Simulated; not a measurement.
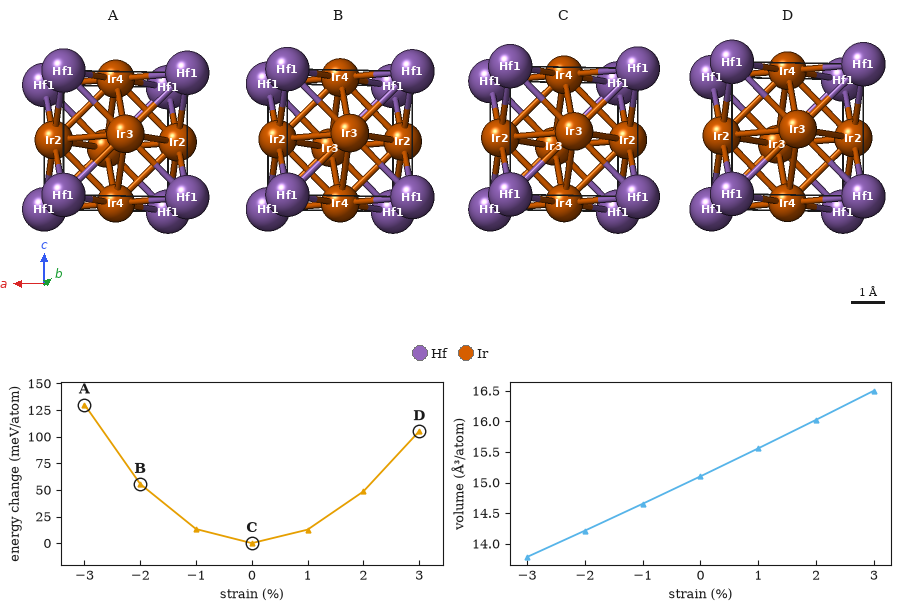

Members of a series of calculations on solid HfIr₃ (set up in Pm-3m), marked on the first curve. The picture is a ball-and-stick view of the cell of the calculation, seen from a free direction.

Theory: DFT PBEsol, scalar-relativistic, plane waves, PAW. (plane-wave cutoff 420 eV; k-point mesh 14 × 14 × 14; occupations gaussian; smearing width 0.1 eV; no spin polarisation)

Which kind of strain is it, and how does the structure respond?

Equal strain along all axes, cell held, atoms relaxed. A (strain −3.0 %): energy change 130 meV/atom, volume 13.78 Å³ per atom. B (strain −2.0 %): energy change 55.5 meV/atom, volume 14.21 Å³ per atom. C (strain 0.0 %): energy change 0.0 meV/atom, volume 15.10 Å³ per atom. D (strain 3.0 %): energy change 105 meV/atom, volume 16.50 Å³ per atom. The rest compares A with D. The drawn cell changes as follows: a = b = c 3.806 → 4.041 Å (+6.2 %); the volume changes by +19.7 %. Some distances before and after: Hf–Ir 2.691 → 2.858 Å, Ir–Ir 2.691 → 2.858 Å.

Timing: 7 of the runs behind this (PBEsol single point; inputs of 4 atoms) needed 9.4 to 14 s of wall time each (median 9.6 s), on one thread of Intel Xeon Platinum 8488C (Sapphire Rapids). The hosts were shared, so the times are rough. The program was a development build.
